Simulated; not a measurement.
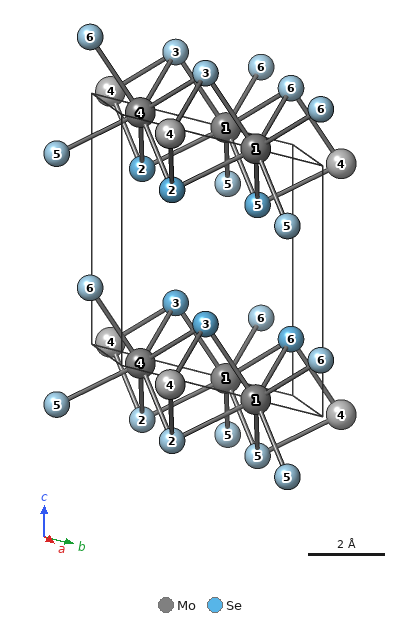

Fig. 1: The structure as given in the input (ball-and-stick view of the reduced cell, seen slightly off an axis; neighbours outside the cell are drawn fainter; atoms are numbered from 1 in the order of the input).

Single-point calculation of MoSe2

The run: single-point calculation of MoSe2 (R3m, 6 atoms in the cell). Method and program: DFT PBE+U+J, scalar-relativistic, plane waves, PAW, U = 7 eV, J = 0.9 eV on Mo atom 1 d; U = 7 eV, J = 0.9 eV on Mo atom 4 d.

The structure derives from an entry of the Crystallography Open Database. The run did not end well. It belongs to a series of runs on one base structure; here: antiferromagnetic site moments held at first, then free. Figures and captions count atoms from 1; the log counts them from 0 in places.

The input
```yaml
crystal:
  lattice:
    - [1.64600053, 0.95031885, 6.46399837]
    - [-1.64600053, -0.95031885, 12.92799674]
    - [0.0, -3.8012754, 12.92799674]
  atoms:
    - { symbol: Mo, position: [0.6667, 0.6667, 0.0], spin: 0.33 }
    - { symbol: Se, position: [0.2503666667, 0.2503666667, 0.0] }
    - { symbol: Se, position: [0.4167, 0.4167, 0.0] }
    - { symbol: Mo, position: [0.6667, 0.6667, 0.5], spin: -0.33 }
    - { symbol: Se, position: [0.2503666667, 0.2503666667, 0.5] }
    - { symbol: Se, position: [0.4167, 0.4167, 0.5] }
basis:
  ecutwfc: 420
  ecutrho_ratio: 4
kpoints:
  mp_grid: { grid: [7, 7, 7] }
hamiltonian:
  xc: pbe
  hubbard:
    sites:
      - { site: 0, l: d, u: 7.0, j: 0.9, starting_ns: [{ spin: up, occupation_matrix: s0up }, { spin: down, occupation_matrix: s0down }] }
      - { site: 3, l: d, u: 7.0, j: 0.9, starting_ns: [{ spin: up, occupation_matrix: s3up }, { spin: down, occupation_matrix: s3down }] }
    occupation_matrices:
      s0up:
        matrix:
          - [0.96997, -2.0e-05, -1.0e-05, 0.00285, 0.00475]
          - [-2.0e-05, 0.68881, 0.43365, 0.00159, 0.00319]
          - [-1.0e-05, 0.43365, 0.30117, 0.00103, 0.00207]
          - [0.00285, 0.00159, 0.00103, 0.02001, 2.0e-05]
          - [0.00475, 0.00319, 0.00207, 2.0e-05, 0.02004]
      s0down:
        matrix:
          - [0.02, 0.0, 0.0, 0.0, 0.0]
          - [0.0, 0.02, 0.0, 0.0, 0.0]
          - [0.0, 0.0, 0.02, 0.0, 0.0]
          - [0.0, 0.0, 0.0, 0.02, 0.0]
          - [0.0, 0.0, 0.0, 0.0, 0.02]
      s3up:
        matrix:
          - [0.02, 0.0, 0.0, 0.0, 0.0]
          - [0.0, 0.02, 0.0, 0.0, 0.0]
          - [0.0, 0.0, 0.02, 0.0, 0.0]
          - [0.0, 0.0, 0.0, 0.02, 0.0]
          - [0.0, 0.0, 0.0, 0.0, 0.02]
      s3down:
        matrix:
          - [0.96997, -2.0e-05, -1.0e-05, 0.00285, 0.00475]
          - [-2.0e-05, 0.68881, 0.43365, 0.00159, 0.00319]
          - [-1.0e-05, 0.43365, 0.30117, 0.00103, 0.00207]
          - [0.00285, 0.00159, 0.00103, 0.02001, 2.0e-05]
          - [0.00475, 0.00319, 0.00207, 2.0e-05, 0.02004]
    ns_hold: { iters: 8 }
scf:
  occupations: { method: gaussian, width: 0.05 }
  lower_state_search: "off"
  max_iter: 150
output:
  forces: true
  stress: true
  eigenvalues: true
  populations: true
  hubbard: { sites: [{ site: 0, l: d }, { site: 3, l: d }] }
magnetization:
  spin_polarized: true
  spin_locking: { lock_spins: true, n_iters: 12 }
```

Run as:
```bash
dft run input.yaml --threads 4 --pin off --max-ram 6144MiB --backend cpu --events-out ev --progress --plain --runs-dir out
```

What the program printed
```
Warning: crystal.symmetry: narrowed to the stabiliser of the occupation matrices — unitary ops 2 → 1, anti-unitary 2 → 1; lowered by the specified shells (site 0, l: d), (site 3, l: d); largest admitted image defect 2.2e-16, smallest excluded 8.5e-2 — at a splitting's scale: the group the occupation matrices' own texture admits
Warning: output.stress: scf.convergence.dr2_threshold = 1e-7 eV (the SCF's general default) is looser than the 6e-10 eV advised for a printed stress (1e-10 eV for each atom of the cell: 6). What an SCF threshold leaves in a stress goes as its square root, and in the free energy as the threshold itself, and one threshold admits the most on a small cell: of the crystals measured, under no hybrid functional and no lock of the moments, on runs that ended without the residual-converged pass, on stresses that held no estimate of that error, the worst erred by over 100 MPa in a component at 1e-7 eV an atom and by under 5 at 1e-10. Set scf.convergence.dr2_threshold to 6e-10 eV or tighter. The threshold is an SCF's pass mark: one that does not reach it within its budget of iterations ends unconverged, or closes short of it on a stop that the run arms, and scf.convergence.dr2_threshold's page says what that costs each kind of run
basis.fft_grid_basis auto: the FFT boxes are laid along the combinations [[1, 0, 0], [0, 1, -1], [-2, 1, 0]] of the cell's own vectors, 6.738, 3.292 and 5.702 Å long. The dense box has 48×24×40 points. Along the cell's own vectors, as sized, it would have 48×90×96, 9.00 times as many. basis.fft_grid_basis: typed keeps the cell's own vectors: state it where this run's energies or levels are differenced outside the engine with another run's, or held beside a run that keeps those vectors.
Mo: projections on atomic orbitals take those of the free atom [Ar 3d10] 4s2 4p6 4d5 5s1, of charge +0.00 (hamiltonian.pseudopotentials.projection_atoms); the dataset's partial waves leave at most 6.0e-6 of an orbital's norm unspanned inside its sphere
Se: projections on atomic orbitals take those of the free atom [Ar] 3d10 4s2 4p4, of charge +0.00 (hamiltonian.pseudopotentials.projection_atoms); the dataset's partial waves leave at most 2.3e-6 of an orbital's norm unspanned inside its sphere
Engine: dft, x86_64-unknown-linux-gnu
Pseudopotentials: kind: paw
Pseudopotential: Mo, paw, valence charge 14, recommended cutoff 420 eV (normal), Mo.paw
Pseudopotential: Se, paw, valence charge 16, recommended cutoff 420 eV (normal), Se.paw
Functional definition: PBE
  parameter kappa = 0.804
  parameter beta = 0.06672455060314922
  exchange = pbe_x(kappa = kappa, mu = beta*pi^2/3)
  correlation = pbe_c(beta = beta)
Crystal: 6 atoms, lattice volume = 121.334 Å³
Basis set: ecut = 420 eV, 2371 PW (Γ), FFT grids on a1, a2−a3, −2a1+a2, exchange–correlation on 96×48×80 points (8 copies of the dense FFT grid, shifted against one another)
Bands: 56, of which v1, the nominal top of the filled ones, is band 46 counted from 1 (45 counted from 0)
Symmetry: 1 space group operations
k-points: 172 of 343 (time reversal used)
Non-local potential: Mo, projectors of the file, l = 0: 3, l = 1: 2, l = 2: 2, l = 3: 1
Non-local potential: Se, projectors of the file, l = 0: 2, l = 1: 2, l = 2: 3, l = 3: 1
PAW form: soft (Blöchl's): semilocal exchange-correlation on the pseudo side does not see the compensation charge
PAW one-centre angular grid: Mo, 590 points (default); XC on 64 Gauss nodes
PAW one-centre angular grid: Se, 590 points (default); XC on 64 Gauss nodes
Initial density: superposition of atomic densities (chi_scale 0.1, normalization cell)
Starting moments: Σ|m| = 0.66 μB on 2 of 6 sites
Initial wavefunctions: pseudopotential atomic-orbital guess
Functional: x = pbe(κ = 0.804, μ = 0.2195149727645171), c = pbe(β = 0.06672455060314922)
SCF iter   1: F=—  HF=-31773.052827 eV  |F-HF|=—  |Δ(HF+E_count)|=         —  Δρ=5.35e-2 (↑5.35e-2 ↓5.35e-2)  dr2=2.14e1  dr2_m=5.41e-1  M=-0.000 μB ∫|m|=2.603 μB  β_m=0.30  ethr=3.10e-3  ⟨swp⟩=6.1  Hψ=66830  notcnv=0  defer=55
preconditioner: auto → Kerker (q_TF=auto, 2.605 Å⁻¹)  [metal: Δε(μ)=0.000 eV  Ē_g=10.142 eV  σ=0.050 eV  W_gap=0.00  n_scr=38 (ndim 8)  ℏωp=20.2 eV  f_vac=0.029  D(μ)=3.67/eV (n_scr^D=30)]
spin=Collinear: Kerker preconditioning applied to the charge; magnetization (m = ρ↑ − ρ↓) channel mixes plain (no charge-response kernel on spin).
SCF iter   2: F=—  HF=-31769.864564 eV  |F-HF|=—  |Δ(HF+E_count)|=    3.19e0  Δρ=3.32e-2 (↑3.32e-2 ↓3.32e-2)  dr2=6.96e0  dr2_m=2.50e-1  M=-0.000 μB ∫|m|=2.465 μB  β_m=0.50  ethr=3.10e-3  ⟨swp⟩=3.0  Hψ=33340  notcnv=0  defer=998
SCF iter   3: F=—  HF=-31768.770861 eV  |F-HF|=—  |Δ(HF+E_count)|=    1.09e0  Δρ=9.60e-3 (↑9.60e-3 ↓9.60e-3)  dr2=3.40e-1  dr2_m=4.04e-2  M=-0.000 μB ∫|m|=2.186 μB  β_m=0.67  ethr=3.10e-3  ⟨swp⟩=3.1  Hψ=38656  notcnv=0  defer=990
SCF iter   4: F=—  HF=-31768.719035 eV  |F-HF|=—  |Δ(HF+E_count)|=   5.18e-2  Δρ=3.88e-3 (↑3.88e-3 ↓3.88e-3)  dr2=6.36e-2  dr2_m=4.61e-3  M=-0.000 μB ∫|m|=2.296 μB  β_m=0.69  ethr=3.70e-4  ⟨swp⟩=2.7  Hψ=32629  notcnv=0  defer=889
SCF iter   5: F=—  HF=-31768.727048 eV  |F-HF|=—  |Δ(HF+E_count)|=   8.01e-3  Δρ=1.17e-3 (↑1.17e-3 ↓1.17e-3)  dr2=1.24e-2  dr2_m=9.55e-5  M=0.000 μB ∫|m|=2.291 μB  β_m=0.84  ethr=6.92e-5  ⟨swp⟩=2.6  Hψ=33342  notcnv=0  defer=889
SCF iter   6: F=—  HF=-31768.729832 eV  |F-HF|=—  |Δ(HF+E_count)|=   2.78e-3  Δρ=9.28e-4 (↑9.28e-4 ↓9.28e-4)  dr2=1.30e-2  dr2_m=1.39e-5  M=-0.000 μB ∫|m|=2.294 μB  β_m=0.80  ethr=1.34e-5  ⟨swp⟩=2.0  Hψ=29182  notcnv=0  defer=889
SCF iter   7: F=—  HF=-31768.734217 eV  |F-HF|=—  |Δ(HF+E_count)|=   4.39e-3  Δρ=3.35e-4 (↑3.35e-4 ↓3.27e-4)  dr2=1.01e-3  dr2_m=6.62e-5  M=0.000 μB ∫|m|=2.285 μB  β_m=0.83  ethr=1.34e-5  ⟨swp⟩=2.0  Hψ=20702  notcnv=0  defer=889
SCF iter   8: F=—  HF=-31768.726830 eV  |F-HF|=—  |Δ(HF+E_count)|=   7.39e-3  Δρ=1.47e-4 (↑1.47e-4 ↓1.36e-4)  dr2=6.97e-5  dr2_m=1.38e-5  M=-0.000 μB ∫|m|=2.294 μB  β_m=0.82  ethr=1.09e-6  ⟨swp⟩=2.0  Hψ=22428  notcnv=0  defer=889
SCF iter   9: F=—  HF=-31768.729449 eV  |F-HF|=—  |Δ(HF+E_count)|=   2.62e-3  Δρ=4.17e-5 (↑4.17e-5 ↓3.67e-5)  dr2=1.07e-5  dr2_m=2.18e-7  M=0.000 μB ∫|m|=2.290 μB  β_m=0.82  ethr=7.57e-8  ⟨swp⟩=2.0  Hψ=24960  notcnv=0  defer=889
Mixer restart at iter 9: flushing history
SCF iter  10: F=—  HF=-31768.735021 eV  |F-HF|=—  |Δ(HF+E_count)|=         —  Δρ=4.77e-5 (↑4.64e-5 ↓4.77e-5)  dr2=2.05e-5  dr2_m=1.44e-7  M=0.000 μB ∫|m|=2.291 μB  β_m=0.82  ethr=1.16e-8  ⟨swp⟩=1.6  Hψ=19729  notcnv=0  defer=889
SCF iter  11: F=—  HF=-31777.009103 eV  |F-HF|=—  |Δ(HF+E_count)|=    8.27e0  Δρ=2.31e-2 (↑2.31e-2 ↓2.31e-2)  dr2=5.82e0  dr2_m=1.10e-1  M=0.000 μB ∫|m|=1.625 μB  β_m=0.05  ethr=1.16e-8  ⟨swp⟩=6.3  Hψ=70868  notcnv=0  defer=777
SCF iter  12: F=—  HF=-31777.006239 eV  |F-HF|=—  |Δ(HF+E_count)|=   2.86e-3  Δρ=2.17e-2 (↑2.17e-2 ↓2.17e-2)  dr2=5.18e0  dr2_m=9.87e-2  M=0.000 μB ∫|m|=1.616 μB  β_m=0.05  ethr=1.16e-8  ⟨swp⟩=4.0  Hψ=62368  notcnv=0  defer=666
SCF iter  13: F=—  HF=-31776.796147 eV  |F-HF|=—  |Δ(HF+E_count)|=   2.10e-1  Δρ=1.84e-2 (↑1.84e-2 ↓1.84e-2)  dr2=3.82e0  dr2_m=7.29e-2  M=0.000 μB ∫|m|=1.626 μB  β_m=0.10  ethr=1.16e-8  ⟨swp⟩=4.9  Hψ=60168  notcnv=0  defer=666
SCF iter  14: F=—  HF=-31776.321279 eV  |F-HF|=—  |Δ(HF+E_count)|=         —  Δρ=7.26e-3 (↑7.26e-3 ↓7.26e-3)  dr2=7.42e-1  dr2_m=1.02e-2  M=0.000 μB ∫|m|=1.803 μB  β_m=0.09  ethr=1.16e-8  ⟨swp⟩=6.0  Hψ=71508  notcnv=0  defer=666
SCF iter  15: F=—  HF=-31776.415876 eV  |F-HF|=—  |Δ(HF+E_count)|=         —  Δρ=4.90e-3 (↑4.90e-3 ↓4.90e-3)  dr2=9.55e-2  dr2_m=1.77e-2  M=-0.000 μB ∫|m|=1.937 μB  β_m=0.15  ethr=1.16e-8  ⟨swp⟩=5.2  Hψ=71679  notcnv=0  defer=684
SCF iter  16: F=—  HF=-31776.832792 eV  |F-HF|=—  |Δ(HF+E_count)|=         —  Δρ=7.00e-3 (↑7.00e-3 ↓7.00e-3)  dr2=8.60e-2  dr2_m=3.53e-2  M=-0.000 μB ∫|m|=2.081 μB  β_m=0.54  ethr=1.16e-8  ⟨swp⟩=5.0  Hψ=64887  notcnv=0  defer=684
Mixer restart at iter 16: flushing history
magnetisation lock released at iteration 16: constraint 0 (per_site) let go, since its release ramp ended; its penalty field is off from this iteration on; site 3, the furthest off its target of the 2 held (judged on the first density named): moment -0.570 μB on the last held iteration's output density (held at 0.33 of λ) and -0.498 μB on this iteration's input density, against a target of -0.330 μB
SCF iter  17: F=—  HF=-31777.190555 eV  |F-HF|=—  |Δ(HF+E_count)|=   3.58e-1  Δρ=6.14e-3 (↑6.14e-3 ↓6.14e-3)  dr2=2.16e-1  dr2_m=2.91e-2  M=0.000 μB ∫|m|=2.154 μB  β_m=0.64  ethr=9.35e-5  ⟨swp⟩=2.0  Hψ=36472  notcnv=0  defer=684
```

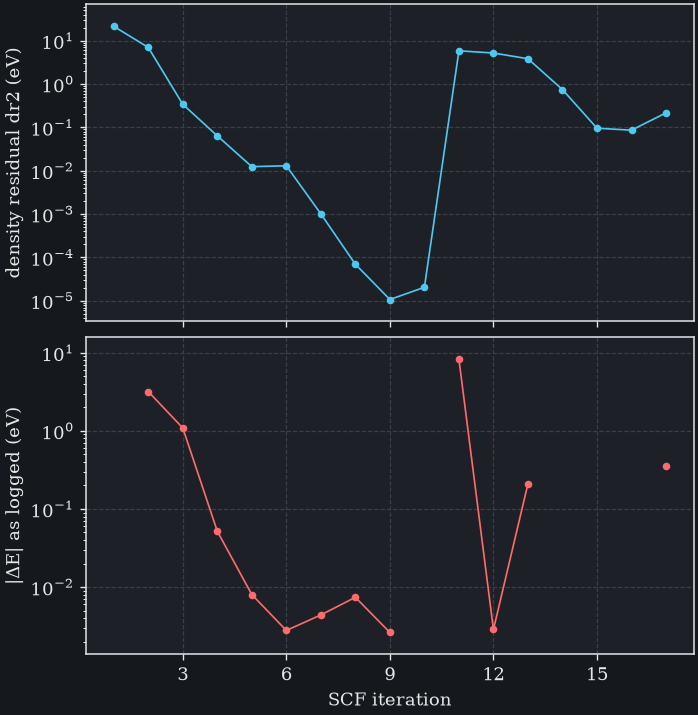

Fig. 2: Convergence of the self-consistent field: density residual dr2 and size of the energy change against the SCF iteration. The run ended after 17 iterations.

```
Error: SIGTERM received: cancelled by the caller after 17 completed SCF iterations
```

Outcome

| quantity | value |
| --- | --- |
| outcome | stopped at the time limit |
| space group (tolerance 0.01 Å) | R3m (160) |
| hardware | 4 threads of Intel Xeon (Sapphire Rapids), 64 GiB of memory available, shared host |
| wall time | 73 s (CPU time 4.8 min) |
| peak memory | 2 GiB |

Diagnosis

The run was cut off by its time limit, so the output is incomplete. The program warns: the SCF threshold is looser than advised for the printed stress; the occupation matrices lower the symmetry.
